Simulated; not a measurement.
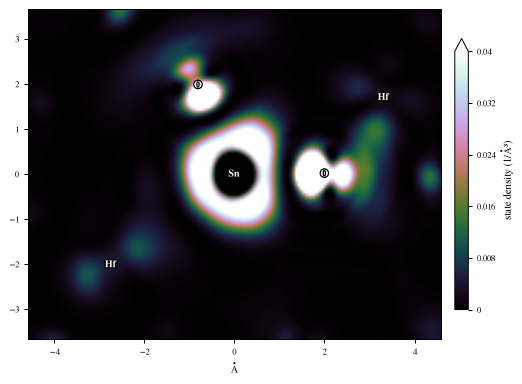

*Sn on a hafnium site in HfO2 (48-site supercell, relaxed). Density of the Kohn–Sham states between +1.78 and +2.39 eV from the Fermi level (set midway between the highest filled and lowest empty level), scaled to one electron: a map on a plane through the defect site (centre) and two of its neighbours; periodic copies of the defect may show near the edges.*

Host space group P2_12_12; k mesh 2×2×2, Gaussian smearing of 0.05 eV; spin-polarised. The host cell comes from a database of computed structures, not from a measurement. Periodic copies of the defect are only 8.7 Å apart, so its states may overlap. The defect started at one place with small seeded moments; other sites and spin states weren't tried.

Method: DFT PBE, scalar-relativistic, plane waves, PAW.

Core electrons are frozen (PAW), so the fields are smoothed inside the atomic spheres.

### Is this a localised defect state, and where does it sit?

The summed density of these states is partly localised: about 55 % of it stands above the even share that like atoms far from the site hold, and about 55 % lies on the eight atoms within 2.3 Å of the site, out of 48. The largest shares are on the Sn atom at the site (20 %) and one O atom 2.0 Å from the site (10 %).
- Shares are sums over atomic cells sized by the Bader volumes.
- Projected on a minimal set of atomic orbitals, a measure other than the cells, its character is Hf 5d (35 %), Sn 5s (30 %) and O 2p (20 %).
- The window holds 2.2 one-electron states a cell.
- The perfect supercell's gap on this k mesh is 3.9 eV (semilocal functionals narrow gaps, and a coarse mesh can miss the band edges).

Run times: 3.7 min (state densities), 9.8 s (perfect supercell) and 2.2 min (neutral defect), on 4 threads of Intel(R) Xeon(R) 6975P-C (Granite Rapids), with other jobs on the host.
